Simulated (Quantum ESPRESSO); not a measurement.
# Single-point calculation of Cu

- system: Cu (I4/mmm, 1 atom in the cell)
- method: Kohn-Sham DFT of a periodic cell, r2SCAN, SG15 PBE 1.2, no spin polarisation (Quantum ESPRESSO 7.5)

The structure derives from a Materials Project entry. The volume is scaled by 1.04.

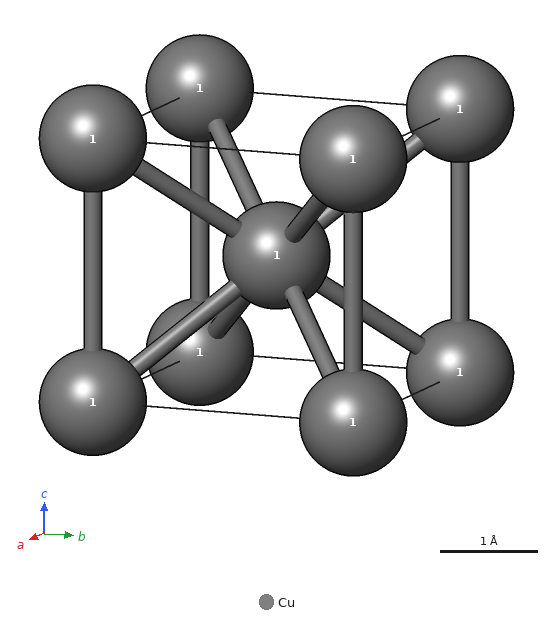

Figure 1. The input geometry (ball-and-stick view of the cell 2 times as large as that of the calculation, set on its symmetry axes, seen slightly off an axis; atoms are numbered from 1 in the order of the input). An atom can appear more than once, as a periodic image.

### The input
```
&CONTROL
  calculation = 'scf'
  prefix = 'pwscf'
  outdir = './tmp'
  pseudo_dir = './pseudo'
  tprnfor = .true.
  tstress = .true.
  disk_io = 'nowf'
/
&SYSTEM
  ibrav = 0
  nat = 1
  ntyp = 1
  ecutwfc = 88
  nbnd = 16
  input_dft = 'r2scan'
  occupations = 'smearing'
  smearing = 'fd'
  degauss = 0.00367493
  nosym = .true.
  nr1 = 32
  nr2 = 32
  nr3 = 32
/
&ELECTRONS
  conv_thr = 1d-08
  electron_maxstep = 120
  mixing_beta = 0.5
/
ATOMIC_SPECIES
Cu    63.5460 Cu_ONCV_PBE-1.2.upf
CELL_PARAMETERS angstrom
  -1.4617796199    1.4617796199    1.3941898615
   1.4617796199   -1.4617796199    1.3941898615
   1.4617796199    1.4617796199   -1.3941898615
ATOMIC_POSITIONS crystal
Cu     0.0000000000    0.0000000000    0.0000000000
K_POINTS automatic
8 8 8 0 0 0
```

Launch command:
```bash
OMP_NUM_THREADS=1 mpirun -n 2 pw.x -nk 2 -in pw.in > pw.out
```

### What the program printed
```
This program is part of the open-source Quantum ESPRESSO suite
     for quantum simulation of materials; please cite
         "P. Giannozzi et al., J. Phys.:Condens. Matter 21 395502 (2009);
         "P. Giannozzi et al., J. Phys.:Condens. Matter 29 465901 (2017);
         "P. Giannozzi et al., J. Chem. Phys. 152 154105 (2020);
          URL
     in publications or presentations arising from this work. More details at

     IMPORTANT: XC functional enforced from input :
     Exchange-correlation= R2SCAN
                           (   0   0   0   0   0 497 498)
     Any further DFT definition will be discarded
     Please, verify this is what you really want

     K-points division:     npool     =       2
     Subspace diagonalization in iterative solution of the eigenvalue problem:
     a serial algorithm will be used

     G-vector sticks info
     --------------------
     sticks:   dense  smooth     PW     G-vecs:    dense   smooth      PW
     Sum         577     577    211                 8931     8931    2025

     Using Slab Decomposition

     bravais-lattice index     =            0
     lattice parameter (alat)  =       4.7120  a.u.
     unit-cell volume          =      80.4160 (a.u.)^3
     number of atoms/cell      =            1
     number of atomic types    =            1
     number of electrons       =        19.00
     number of Kohn-Sham states=           16
     kinetic-energy cutoff     =      88.0000  Ry
     charge density cutoff     =     352.0000  Ry
     scf convergence threshold =      1.0E-08
     mixing beta               =       0.5000
     number of iterations used =            8  plain     mixing
     Exchange-correlation= R2SCAN
                           (   0   0   0   0   0 497 498)

     celldm(1)=   4.711965  celldm(2)=   0.000000  celldm(3)=   0.000000
     celldm(4)=   0.000000  celldm(5)=   0.000000  celldm(6)=   0.000000

     crystal axes: (cart. coord. in units of alat)
               a(1) = (  -0.586244   0.586244   0.559138 )
               a(2) = (   0.586244  -0.586244   0.559138 )
               a(3) = (   0.586244   0.586244  -0.559138 )

     reciprocal axes: (cart. coord. in units 2 pi/alat)
               b(1) = ( -0.000000  0.852887  0.894234 )
               b(2) = (  0.852887 -0.000000  0.894234 )
               b(3) = (  0.852887  0.852887  0.000000 )

     PseudoPot. # 1 for Cu read from file:
     Cu_ONCV_PBE-1.2.upf
     Pseudo is Norm-conserving, Zval = 19.0
     Generated using ONCVPSP code by D. R. Hamann
     Using radial grid of  602 points,  6 beta functions with:
                l(1) =   0
                l(2) =   0
                l(3) =   1
                l(4) =   1
                l(5) =   2
                l(6) =   2

     atomic species   valence    mass     pseudopotential
     Cu               19.00    63.54600     Cu( 1.00)

     No symmetry found

   Cartesian axes

     site n.     atom                  positions (alat units)
         1        Cu     tau(   1) = (   0.0000000   0.0000000   0.0000000  )

     number of k points=   260  Fermi-Dirac smearing, width (Ry)=  0.0037

     Number of k-points >= 100: set verbosity='high' to print them.

     Dense  grid:     8931 G-vectors     FFT dimensions: (  32,  32,  32)

     WARNING: libxc functional with ID  497 depends
      on external parameters: check the user_guide of
      QE if you need to modify them or to check their
      default values.

     WARNING: libxc functional with ID  498 depends
      on external parameters: check the user_guide of
      QE if you need to modify them or to check their
      default values.

     Initial potential from superposition of free atoms

     starting charge      18.9734, renormalised to      19.0000
     Starting wfcs are random

     Self-consistent Calculation

     iteration #  1     ecut=    88.00 Ry     beta= 0.50
     Davidson diagonalization with overlap
     ethr =  1.00E-02,  avg # of iterations =  8.5

     total energy              =    -365.21320415 Ry
     estimated scf accuracy    <     200.34632886 Ry

     iteration #  2     ecut=    88.00 Ry     beta= 0.50
     Davidson diagonalization with overlap
     ethr =  1.00E-02,  avg # of iterations =  1.0

     total energy              =    -365.23887808 Ry
     estimated scf accuracy    <      51.17113098 Ry

     iteration #  3     ecut=    88.00 Ry     beta= 0.50
     Davidson diagonalization with overlap
     ethr =  1.00E-02,  avg # of iterations =  1.0

     total energy              =    -365.24150786 Ry
     estimated scf accuracy    <       0.19411659 Ry

     iteration #  4     ecut=    88.00 Ry     beta= 0.50
     Davidson diagonalization with overlap
     ethr =  1.02E-03,  avg # of iterations =  1.0

     total energy              =    -365.24188386 Ry
     estimated scf accuracy    <       0.03803446 Ry

     iteration #  5     ecut=    88.00 Ry     beta= 0.50
     Davidson diagonalization with overlap
     ethr =  2.00E-04,  avg # of iterations =  1.2

     total energy              =    -365.24200199 Ry
     estimated scf accuracy    <       0.00027088 Ry

     iteration #  6     ecut=    88.00 Ry     beta= 0.50
     Davidson diagonalization with overlap
     ethr =  1.43E-06,  avg # of iterations =  2.5

     total energy              =    -365.24200676 Ry
     estimated scf accuracy    <       0.00003737 Ry

     iteration #  7     ecut=    88.00 Ry     beta= 0.50
     Davidson diagonalization with overlap
     ethr =  1.97E-07,  avg # of iterations =  1.0

     total energy              =    -365.24200714 Ry
     estimated scf accuracy    <       0.00000079 Ry

     iteration #  8     ecut=    88.00 Ry     beta= 0.50
     Davidson diagonalization with overlap
     ethr =  4.14E-09,  avg # of iterations =  1.6

     total energy              =    -365.24200718 Ry
     estimated scf accuracy    <       0.00000042 Ry

     iteration #  9     ecut=    88.00 Ry     beta= 0.50
     Davidson diagonalization with overlap
     ethr =  2.20E-09,  avg # of iterations =  1.0

     End of self-consistent calculation

     Number of k-points >= 100: set verbosity='high' to print the bands.

     the Fermi energy is    17.2444 ev

!    total energy              =    -365.24200719 Ry
     estimated scf accuracy    <          2.2E-09 Ry
     smearing contrib. (-TS)   =      -0.00045158 Ry
     internal energy E=F+TS    =    -365.24155561 Ry

     The total energy is F=E-TS. E is the sum of the following terms:
     one-electron contribution =    -197.92130414 Ry
     hartree contribution      =     109.23200979 Ry
     xc contribution           =     -34.98545381 Ry
     ewald contribution        =    -241.56680745 Ry

     convergence has been achieved in   9 iterations

     Forces acting on atoms (cartesian axes, Ry/au):

     atom    1 type  1   force =     0.00000000    0.00000000    0.00000000

     Total force =     0.000000     Total SCF correction =     0.000000

     Computing stress (Cartesian axis) and pressure

          total   stress  (Ry/bohr**3)                   (kbar)     P=      -42.99
  -0.00029885   0.00000000  -0.00000001          -43.96        0.00       -0.00
   0.00000000  -0.00029886   0.00000000            0.00      -43.96        0.00
  -0.00000001   0.00000000  -0.00027906           -0.00        0.00      -41.05

=------------------------------------------------------------------------------=
   JOB DONE.
=------------------------------------------------------------------------------=
```

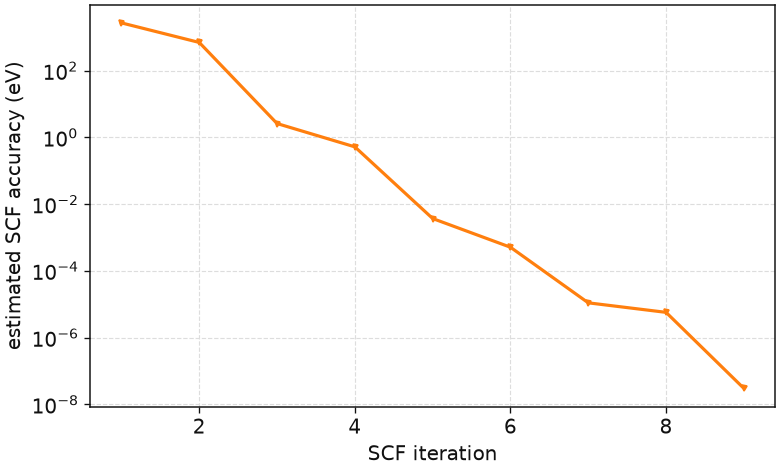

Figure 2. Convergence of the self-consistent field: estimated SCF accuracy against the iteration. The field takes 9 iterations in all.

### Key numbers

| quantity | value |
| --- | --- |
| outcome | converged |
| space group (tolerance 0.01 Å) | I4/mmm (139) |
| electrons treated | 19 |
| free energy | −4969.3707 eV |
| Fermi energy | 17.244 eV |
| gap on the k-point mesh | none (metallic) |
| pressure | −4.30 GPa |
| largest force (length of the vector) | under 0.001 eV/Å |
| hardware | 2 threads of Arm Neoverse V1, 24 GiB of memory available, shared host |
| wall time | 89 s (CPU time 3 min) |
| peak memory | 0.18 GiB |

### Notes

Further notes kept with the run: potentials made for another functional. Points of doubt noted for this run: coarse mesh; potentials made for another functional.
